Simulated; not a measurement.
Read the following structure.

```yaml
crystal:
  lattice:
    - [2.90370, 0.00000, 0.00000]
    - [-1.45185, 2.51467, 0.00000]
    - [0.00000, 0.00000, 4.74785]
  atoms:
    - { symbol: Ag, position: [0.33333, 0.66667, 0.25000] }
    - { symbol: Ag, position: [0.66667, 0.33333, 0.75000] }
```

Q: Give a crystallographic description of this input.

A: The element is silver. The atoms follow space group P6_3/mmc (No. 194); the Bravais lattice is primitive hexagonal. It adopts the structure known as hexagonal close-packed (Mg type). The cell holds two atoms. The neighbours of Ag are twelve Ag in an anticuboctahedral arrangement at 2.90 Å. The bonds build a three-dimensional framework.

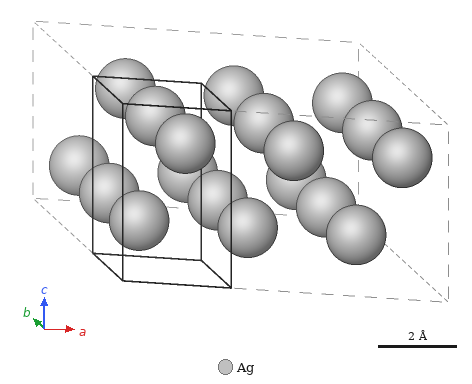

Shown here is a spheres-only view of the crystal, taken slightly off an axis. The structure is repeated 3×3×1 times; solid lines mark one conventional unit cell.

Origin of the cell: a structure based on an entry of the Crystallography Open Database. Earlier steps of the study may have refined or changed the cell and positions. It went into a calculation with the program.

The r2SCAN single point behind this (2 atoms in its input) took 4.8 s (wall time) on 2 threads of Intel Xeon Platinum 8259CL (Skylake/Cascade Lake), with a peak memory of 0.5 GiB. The host was shared, so the time is rough. The program was a development build.
